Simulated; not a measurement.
# SnP (Fm-3m): further runs, part 2 of 2

## 3. Electric field gradients, PBEsol

File input.yaml:

```yaml
crystal:
  lattice: { a: 5.55867269, b: 5.55867269, c: 5.55867269, alpha: 90.0, beta: 90.0, gamma: 90.0 }
  space_group: 225
  reduce_to_primitive: true
  atoms:
    - { symbol: Sn, wyckoff: "4b", position: [0.5, 0.0, 0.0] }
    - { symbol: P, wyckoff: "4a", position: [0.0, 0.0, 0.0] }
hamiltonian:
  xc: pbesol
  pseudopotentials: { kind: paw, level: accurate }
kpoints:
  mp_grid: { grid: [8, 8, 8] }
scf:
  occupations: { method: fermi_dirac, width: 0.15 }
output:
  forces: true
  stress: true
  eigenvalues: true
  efg: {}
  write_density: true
  write_potential: true
  elf: true
  volumetric_format: npy
```

Potentials or basis: built-in PAW earlier set.

Launch:

```sh
dft run input.yaml --threads 1 --pin off --max-ram 2560MiB --backend cpu --events-out ev --progress --plain --runs-dir out
```

The log of the run:

```text
Warning: P: the frozen core of the record relaxes in the run; the density that this induces, of no net charge, counts in the energy, the forces and the stress and is in none of the fields that output.write_density writes, but for the moments of the core's response to a field; where the core is relaxed in the converged state, core_induced_density.tsv beside their files holds, by atom and radius, the spherical part of it alone, to first order, the core's and, with some records, what their partial waves miss of the valence's (output.write_density, Limitations, says what it leaves out); compare the fields only with those of runs on the same records
Warning: RAYON_NUM_THREADS=1 ignored (pool sized by the plan → 1); use --threads N
crystal.space_group: 225 is read as Fm-3m: the typed cell holds Sn4P4 (Sn 4b, P 4a). Least distances (Å): Sn–Sn 3.931, Sn–P 2.779, P–P 3.931
crystal.space_group generates its sites in this order, which a site index counts, at these fractional coordinates of the primitive cell where crystal.reduce_to_primitive is true, and else of the cell that is read (crystal.supercell repeats the list replica by replica, and crystal.defects acts on that): 0: Sn [0.500000, 0.500000, 0.500000]; 1: P [0.000000, 0.000000, 0.000000];
Sn: output.efg is read without spin–orbit coupling, which moves field gradients at and beside such atoms by some per cent and up to a factor of two; PAW files take it under magnetization.noncollinear and magnetization.spin_orbit
Engine: dft, x86_64-unknown-linux-gnu
Pseudopotentials: kind: paw, level: accurate
Pseudopotential: Sn, paw, valence charge 22, recommended cutoff 770 eV (high), Sn.paw
Pseudopotential: P, paw, valence charge 5, recommended cutoff 510 eV (normal), P.paw#accurate
Functional definition: PBEsol
  exchange = pbesol_x
  correlation = pbesol_c
Crystal: 2 atoms, lattice volume = 42.939 Å³
Basis set: ecut = 770 eV, 2085 PW (Γ), exchange–correlation on 72×72×72 points (8 copies of the dense FFT grid, shifted against one another)
Bands: 18, of which v1, the nominal top of the filled ones, is band 14 counted from 1 (13 counted from 0)
Symmetry: 48 space group operations
Space group: Fm-3m (ITA 225), of the structure as read, at distance tolerance 3.5e-5 Å
k-points: 29 of 512
Non-local potential: Sn, projectors of the file, l = 0: 3, l = 1: 3, l = 2: 3, l = 3: 2
Non-local potential: P, projectors of the file, l = 0: 3, l = 1: 3, l = 2: 2, l = 3: 1
PAW form: soft (Blöchl's): semilocal exchange-correlation on the pseudo side does not see the compensation charge
PAW frozen core: Sn, regenerated for the run's functional, and the local potential with it (the file was generated under x = pbe(κ = 0.804, μ = 0.2195149727645171), c = pbe(β = 0.06672455060314922))
PAW frozen core: P, regenerated for the run's functional, and the local potential with it (the file was generated under x = pbe(κ = 0.804, μ = 0.2195149727645171), c = pbe(β = 0.06672455060314922))
PAW one-centre angular grid: Sn, 590 points (default); XC on 64 Gauss nodes
PAW one-centre angular grid: P, 194 points (default); XC on 64 Gauss nodes
Initial density: superposition of atomic densities (chi_scale 0.1, normalization cell, long waves kept (reshape's long-wave potential 0.00 eV rms))
Initial wavefunctions: pseudopotential atomic-orbital guess
Functional: x = pbesol(κ = 0.804, μ = 0.12345679012345678), c = pbesol(β = 0.046)
SCF iter   1: F=—  HF=-10391.045790 eV  |F-HF|=—  |Δ(HF+E_count)|=         —  Δρ=2.37e-2  dr2=3.66e-1  ethr=3.10e-3  ⟨swp⟩=5.4  Hψ=2498  notcnv=0
preconditioner: auto → Kerker (q_TF=auto, 2.525 Å⁻¹)  [metal: Δε(μ)=0.157 eV  Ē_g=18.033 eV  σ=0.150 eV  W_gap=0.25  n_scr=14 (ndim 8)  ℏωp=24.7 eV  f_vac=0.000  D(μ)=0.89/eV (n_scr^D=0)]
[... 13 lines left out ...]
Entropy (-TS):   -0.063176 eV (-31.588 meV/atom)
Fermi energy:    11.471243 eV
--- Per-component energies (eV) ---
  E_band       = -722.248989
  E_kinetic    = 878.185486
  E_local      = -5322.285944  (includes V_loc(G=0)·N_el)
  E_nonlocal   = 290.483403
  E_hartree    = 2206.764592
  E_xc         = -333.742935
  E_vxc        = -349.109416  (∫ρ·V_xc dr)
  E_paw        = -4777.496470  (= ΣΔE_a, less E_core_relax)
  E_vpaw       = -633.040446  (= ΣTr[D̂ρ^β], less what the cores' own moments, if any, meet on the grid)
  E_core_relax = -0.000160  (the energy of the cores' relaxation)
  E_aug_tail   = -0.000025  (compensation charges beyond the density's cutoff)
  E_ewald      = -3333.220767
  E_core_change = 0.424920  (= ΣΔE_core)
  E_smearing   = -0.063176  (= −TS)
  E_closure    = -0.000000  (closes the sum)
  Σ components = -10390.951076   (vs F -10390.951076, Δ=0.00e0)
--- Forces (eV/Å), atoms counted from 1 ---
  atom   1  Sn    -0.00000000     0.00000000     0.00000000
  atom   2  P     -0.00000000     0.00000000    -0.00000000
  max |Σ_I F_I| component: 2.59e-29 eV/Å
--- Stress (GPa, compression-positive) ---
       -1.783028       0.000000      -0.000000
        0.000000      -1.783028      -0.000000
        0.000000      -0.000000      -1.783028
  P = ⅓ Tr σ = -1.7830 GPa (-17.830 kbar)
--- PAW observables at the nuclei: V_zz in 10²¹ V/m², potentials from the cell's mean, atoms counted from 1 ---
  atom   1  Sn V_zz =    +0.000000   η = 0.0000   by run symmetry: forbidden
            electrostatic potential = -8178.100694 V   contact ρ = none
  atom   2  P  V_zz =    +0.000000   η = 0.0000   by run symmetry: forbidden
            electrostatic potential = -1497.657951 V   contact ρ = none
--- Band table (eV; the first three rows and the last of 29) ---
  k-point 0: bands = ["-117.8077", "-73.6315", "-73.6315", "-73.6315", "-9.9834", "-9.9834", "-9.9746", "-9.9746", "-9.9746", "-1.6805", "9.6979", "10.2194", "10.2194", "10.2194", "17.1991", "17.1991", "17.1991", "17.4573"]
  k-point 1: bands = ["-117.8077", "-73.6315", "-73.6315", "-73.6315", "-9.9852", "-9.9852", "-9.9739", "-9.9705", "-9.9705", "-1.4755", "7.9135", "10.2371", "10.2371", "11.6063", "16.0739", "16.1031", "16.1031", "17.7023"]
  k-point 2: bands = ["-117.8077", "-73.6316", "-73.6315", "-73.6315", "-9.9913", "-9.9913", "-9.9723", "-9.9589", "-9.9589", "-0.8723", "5.8129", "10.3254", "10.3254", "12.4363", "14.5084", "14.5084", "15.0544", "18.2308"]
  k-point 28: bands = ["-117.8077", "-73.6316", "-73.6316", "-73.6316", "-10.0233", "-9.9792", "-9.9618", "-9.9618", "-9.9290", "1.7274", "4.3817", "6.4047", "6.4047", "12.2996", "13.9146", "17.1085", "17.1085", "20.6858"]
```

core_induced_density.tsv:

```text
# site	ion	r[angstrom]	radial_induced_density[e/angstrom]
# format = dft-core-induced-densities/1
# 4 pi r^2 times the spherical part of the density that relaxing the atom's core induces and the fields lack: the core's and, with some files, what their partial waves miss of the valence's; to first order, and not for the density at the nucleus
1	P	4.235982197e-5	-5.601603725e-9
1	P	8.488942255e-5	-2.225560118e-8
1	P	1.275894822e-4	-4.990820451e-8
1	P	1.704606842e-4	-8.855595817e-8
1	P	2.135037144e-4	-1.382110794e-7
1	P	2.567192615e-4	-1.988937714e-7
[... 1089 lines left out ...]
1	P	8.366045203e-1	2.663178438e-5
1	P	8.400000000e-1	0.000000000e0
```

It took 2.6 s on 1 thread of INTEL XEON PLATINUM 8581C at 2.30GHz (Emerald Rapids), shared host; peak memory 0.44 GiB.

What came out:

```yaml
Free_energy: -10390.9511 eV
Pressure: -1.8 GPa
Band_gap_on_the_k_mesh: none (metal or under the smearing width)
```

Axes a, b and c in the maps are those of the conventional cell.

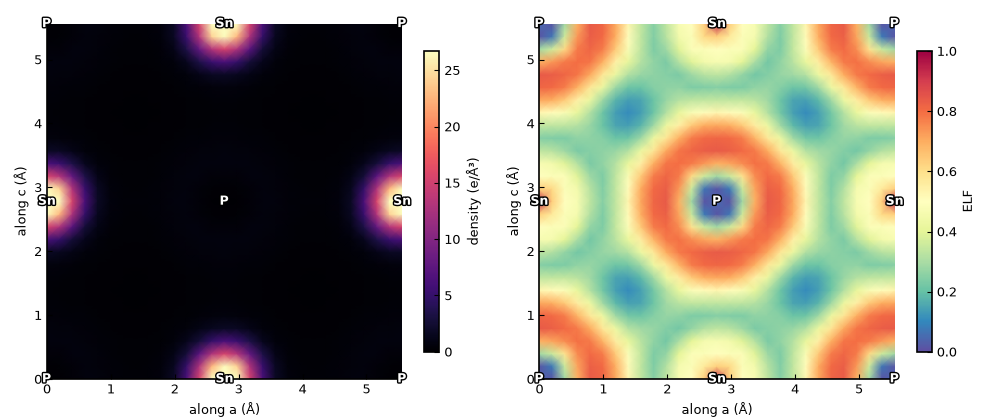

Density (left) and ELF (right) in the ac plane at y = 0.000 (fractional), which holds Sn and P. Only atoms in the plane are labelled; the density scale stops at 26.70 e/Å³. Both are smooth PAW fields of the valence electrons: close to the nuclei they are not physical.

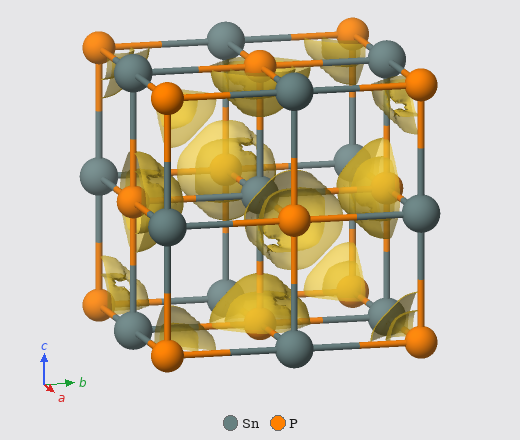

Surface of ELF = 0.78, just under the lower of the main maxima, in one cell; it is cut at the cell's faces.

The highest ELF values outside the cores: 0.84 in the shell around P, 0.8 Å from P.

## 4. Electric field gradients, PBEsol

File input.yaml:

```yaml
crystal:
  lattice:
    - [0.0, 2.7793363473, 2.7793363473]
    - [2.7793363473, 0.0, 2.7793363473]
    - [2.7793363473, 2.7793363473, 0.0]
  atoms:
    - { symbol: Sn, position: [0.5, 0.5, 0.5] }
    - { symbol: P, position: [0.0, 0.0, 0.0] }
hamiltonian:
  xc: pbesol
  pseudopotentials: { kind: paw, level: accurate }
kpoints:
  mp_grid: { grid: [8, 8, 8] }
scf:
  occupations: { method: fermi_dirac, width: 0.15 }
output:
  forces: true
  stress: true
  eigenvalues: true
  efg: {}
  write_density: true
  write_potential: true
  elf: true
  volumetric_format: npy
```

Potentials or basis: built-in PAW earlier set.

Launch:

```sh
dft run input.yaml --threads 1 --pin off --max-ram 2560MiB --backend cpu --events-out ev --progress --plain --runs-dir out
```

The log of the run:

```text
Warning: P: the frozen core of the record relaxes in the run; the density that this induces, of no net charge, counts in the energy, the forces and the stress and is in none of the fields that output.write_density writes, but for the moments of the core's response to a field; where the core is relaxed in the converged state, core_induced_density.tsv beside their files holds, by atom and radius, the spherical part of it alone, to first order, the core's and, with some records, what their partial waves miss of the valence's (output.write_density, Limitations, says what it leaves out); compare the fields only with those of runs on the same records
Warning: RAYON_NUM_THREADS=1 ignored (pool sized by the plan → 1); use --threads N
Sn: output.efg is read without spin–orbit coupling, which moves field gradients at and beside such atoms by some per cent and up to a factor of two; PAW files take it under magnetization.noncollinear and magnetization.spin_orbit
[... 4 set-up lines as earlier in the session ...]
[... 63 lines left out ...]
  atom   1  Sn V_zz =    +0.000000   η = 0.0000   by run symmetry: forbidden
            electrostatic potential = -8178.100694 V   contact ρ = none
  atom   2  P  V_zz =    +0.000000   η = 0.0000   by run symmetry: forbidden
            electrostatic potential = -1497.657951 V   contact ρ = none
--- Band table (eV; the first three rows and the last of 29) ---
  k-point 0: bands = ["-117.8077", "-73.6315", "-73.6315", "-73.6315", "-9.9834", "-9.9834", "-9.9746", "-9.9746", "-9.9746", "-1.6805", "9.6979", "10.2194", "10.2194", "10.2194", "17.1991", "17.1991", "17.1991", "17.4573"]
  k-point 1: bands = ["-117.8077", "-73.6315", "-73.6315", "-73.6315", "-9.9852", "-9.9852", "-9.9739", "-9.9705", "-9.9705", "-1.4755", "7.9135", "10.2371", "10.2371", "11.6063", "16.0739", "16.1031", "16.1031", "17.7023"]
  k-point 2: bands = ["-117.8077", "-73.6316", "-73.6315", "-73.6315", "-9.9913", "-9.9913", "-9.9723", "-9.9589", "-9.9589", "-0.8723", "5.8129", "10.3254", "10.3254", "12.4363", "14.5084", "14.5084", "15.0544", "18.2308"]
  k-point 28: bands = ["-117.8077", "-73.6316", "-73.6316", "-73.6316", "-10.0233", "-9.9792", "-9.9618", "-9.9618", "-9.9290", "1.7274", "4.3817", "6.4047", "6.4047", "12.2996", "13.9146", "17.1085", "17.1085", "20.6858"]
```

rho_z.tsv:

```text
# z_ang	rho[e/angstrom^3]
# format = dft-planar-average/11
# lattice	0.000000000	2.779336347	2.779336347
# lattice	2.779336347	0.000000000	2.779336347
# lattice	2.779336347	2.779336347	0.000000000
# sites	2
# site	50	2.779336347	2.779336347	2.779336347
# site	15	0.000000000	0.000000000	0.000000000
0.000000	2.459800e-1
0.109183	2.472612e-1
0.218365	2.508860e-1
0.327548	2.561058e-1
0.436731	2.616648e-1
0.545913	2.662831e-1
[... 28 lines left out ...]
3.712210	2.508860e-1
3.821393	2.472612e-1
```

Run time: 2.5 s. Hardware: 1 thread of INTEL XEON PLATINUM 8581C at 2.30GHz (Emerald Rapids), shared host; peak memory 0.44 GiB.

Results:

```yaml
Free_energy: -10390.9511 eV
Pressure: -1.8 GPa
Band_gap_on_the_k_mesh: none (metal or under the smearing width)
```

The maps below are laid out on the conventional cell.

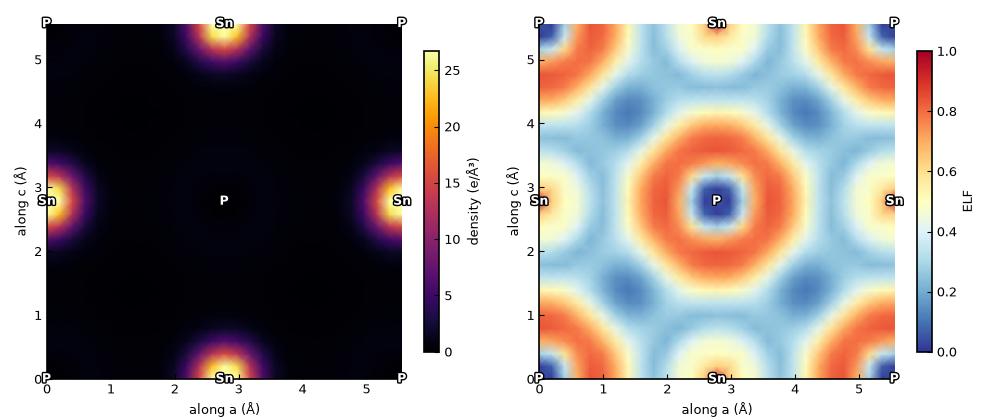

Density (left) and ELF (right) in the ac plane at y = 0.000 (fractional), which holds Sn and P. Only atoms in the plane are labelled; the density scale stops at 26.70 e/Å³. Both are smooth PAW fields of the valence electrons: close to the nuclei they are not physical.

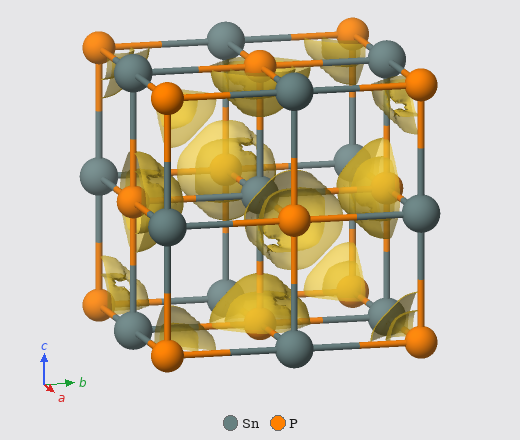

Surface of ELF = 0.78, just under the lower of the main maxima, in one cell; it is cut at the cell's faces.

ELF peaks at 0.84 in the shell around P, 0.8 Å from P.
